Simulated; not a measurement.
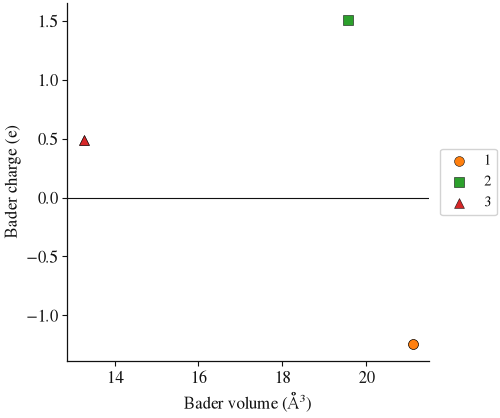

Bader charges of the atoms (positive: electrons lost), against the volumes of their basins.

Calculation on CeSi$_{2}$Ir$_{2}$, space group I4/mmm, 5 atoms in the cell, a database entry, rescaled.

Method: DFT with PBE, PAW plane waves, no spin polarisation, 6×6×6 k mesh, 420 eV cutoff, Fermi-Dirac smearing of 0.1 eV.

Question: Which number is which element?

Answer: 1 is Ir; 2 is Ce; 3 is Si. The Bader charges are Ce +1.51 e, Si +0.49 e and Ir −1.25 e.

The cell is at −5 GPa in this functional. Spin-orbit coupling is left out, which matters for Ir.

Run time: the run behind this (5 atoms in its input) took 47 s of wall time on one thread (processor not recorded). The program was a development build.
